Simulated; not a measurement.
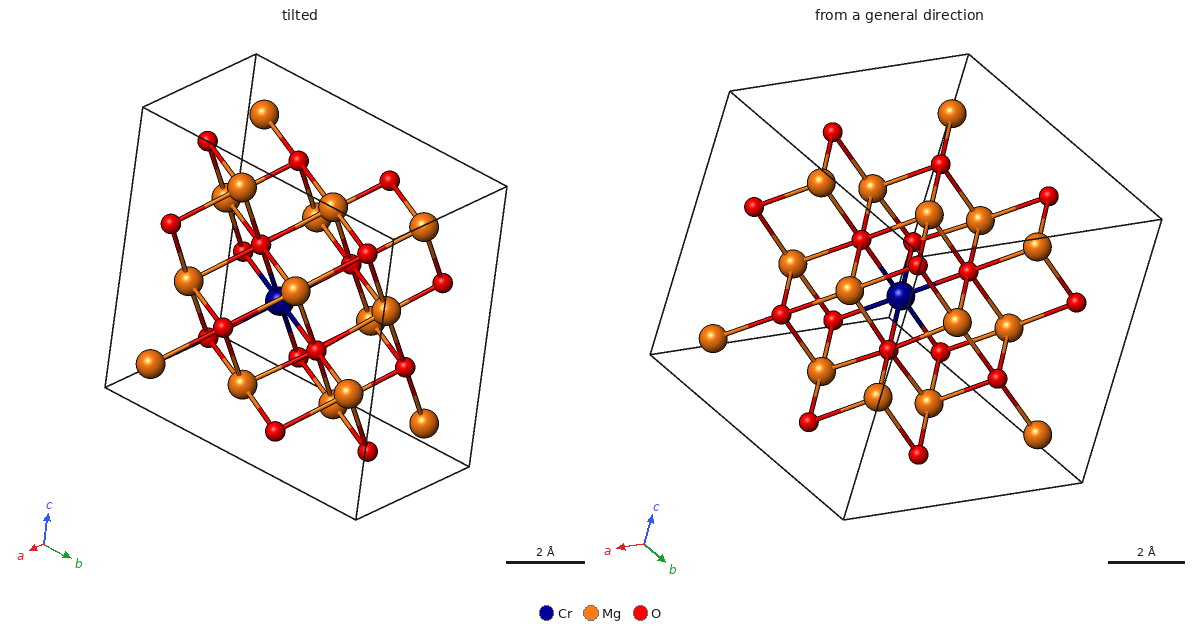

Structure drawing (ball-and-stick), viewed slightly off an axis and from a general direction. Atoms at the boundary of the supercell (the box) are drawn once for each face, edge or corner they touch. The host is MgO, in a cell of 32 sites, and the cell is neutral.

Question: Which defect is modelled here, and what are its neighbours?

Answer: Chromium on a magnesium site (a substitutional impurity). It is bonded to six O in a distorted octahedral arrangement at about 2.1 to 2.3 Å.

All computed values are from the program, DFT PBE, scalar-relativistic, plane waves, PAW. Settings: a cutoff energy of 420 eV, Brillouin-zone sampling on a 2×2×2 mesh, Gaussian smearing of 0.01 eV, collinear spins.

Question: Is the defect magnetic?

Answer: Yes, 4.0 μB in the cell.

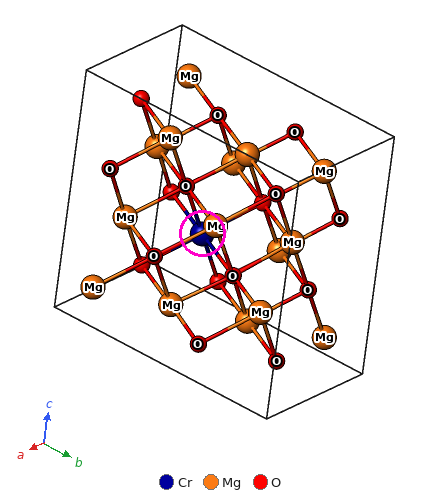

The same cell with a ring at the defect's site.

The atoms were relaxed in the host's cell with DFT PBE, scalar-relativistic, plane waves, PAW.

Cost: the PBE relaxation behind this (32 atoms in its input) took 50 s of wall time on 4 threads of Arm Neoverse V1, with a peak memory of 1.3 GiB. Command: `dft run input.yaml --threads 4 --pin off --max-ram 10240MiB --backend cpu --events-out ev --progress --plain --runs-dir out`. The machine was shared, and the program was a development build.
